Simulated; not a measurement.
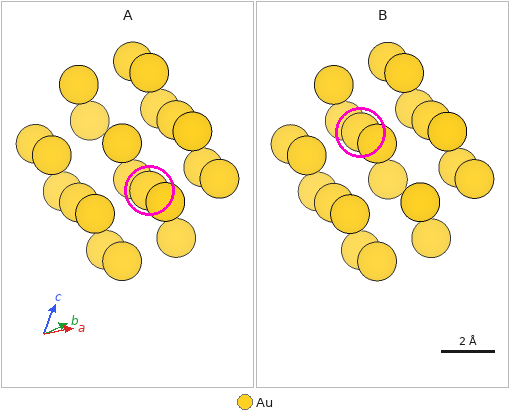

The two relaxed end points of a path for a defect cell of composition Au with an Au vacancy (7 atoms in the cell). The picture is a spheres-only view of the atoms within 4.4 Å of the middle of the path, seen from a free direction. The moving atom is ringed, with any periodic copies.

The calculation used DFT, PAW plane waves, PBE.

Input
```yaml
crystal:
  lattice:
    - [0.0, 4.08073974, 4.08073974]
    - [4.08073974, 0.0, 4.08073974]
    - [4.08073974, 4.08073974, 0.0]
  atoms:
    - { symbol: Au, position: [0.00194531, -0.00143471, -0.00715839] }
    - { symbol: Au, position: [-0.00836721, 0.50527839, 0.00392344] }
    - { symbol: Au, position: [-0.00321543, 0.50066063, 0.5037787] }
    - { symbol: Au, position: [0.49633983, 0.00503406, 0.00621883] }
    - { symbol: Au, position: [0.50060166, -0.00296483, 0.50451359] }
    - { symbol: Au, position: [0.50753528, 0.48783749, 0.00587814] }
    - { symbol: Au, position: [0.49943254, 0.49175718, 0.50463889] }
kpoints:
  mp_grid: { grid: [3, 3, 3] }
magnetization:
  spin_polarized: false
scf:
  occupations: { method: fermi_dirac, width: 0.1 }
hamiltonian:
  pseudopotentials: { kind: paw }
  xc: pbe
basis:
  ecutwfc: 420
neb:
  images: 5
  relax_end_points: true
  climbing: true
  f_tol: 0.1
  max_iterations: 40
  order_check: false
  final_atoms:
    - { symbol: Au, position: [0.00194531, -0.00143471, -0.00715839] }
    - { symbol: Au, position: [-0.00836721, 0.50527839, 0.00392344] }
    - { symbol: Au, position: [-0.00321543, 0.50066063, 0.5037787] }
    - { symbol: Au, position: [0.00191631, 0.0025795, 0.4932463] }
    - { symbol: Au, position: [0.50060166, -0.00296483, 0.50451359] }
    - { symbol: Au, position: [0.50753528, 0.48783749, 0.00587814] }
    - { symbol: Au, position: [0.49943254, 0.49175718, 0.50463889] }
```

Run as
```bash
dft run input.yaml --threads 4 --pin off --max-ram 8192MiB --backend cpu --events-out ev --progress --plain --runs-dir out
```

**Predict the minimum-energy path and its barrier.**

The barrier is about 0.74 eV in both directions, with image 3 at the top; the ends have the same energy. It is a vacancy jump: a nearby atom moves into the empty site and leaves its own site empty. An Au atom travels furthest, 2.88 Å from end to end, along [−1 0 1], on a straight line. At the highest image its nearest neighbour (Au) is 2.72 Å away, against 2.89 Å at the start, and the surrounding atoms stand up to 0.24 Å off the mean of their end positions. The band converged in 4 iterations. The largest component of the band force went from 1.9 to 0.05 eV/Å. The climbing image converged on the top of the path. Its curvatures weren't checked. The force threshold of 0.1 eV/Å is loose, so the barrier is approximate.

Energies of the converged images:

```json
{"image": "0", "path (Å)": "0.00", "E (eV)": "0.000"}
{"image": "1", "path (Å)": "0.48", "E (eV)": "0.181"}
{"image": "2", "path (Å)": "0.97", "E (eV)": "0.555"}
{"image": "3", "path (Å)": "1.45", "E (eV)": "0.740"}
{"image": "4", "path (Å)": "1.94", "E (eV)": "0.555"}
{"image": "5", "path (Å)": "2.42", "E (eV)": "0.180"}
{"image": "6", "path (Å)": "2.91", "E (eV)": "0.000"}
```

The geometry at the top of the path:

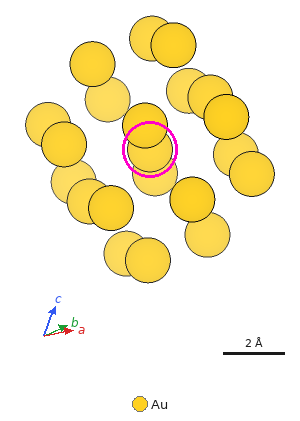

Limits of the set-up: the periodic images lie only 5.8 Å apart, so the values are limited by the cell's size.

Time and hardware: the run behind this (7 atoms in its input) took 2.5 min of wall time on 4 threads of Arm Neoverse V1, with a peak memory of 1.1 GiB. The host was shared with other jobs. The program was a development build.
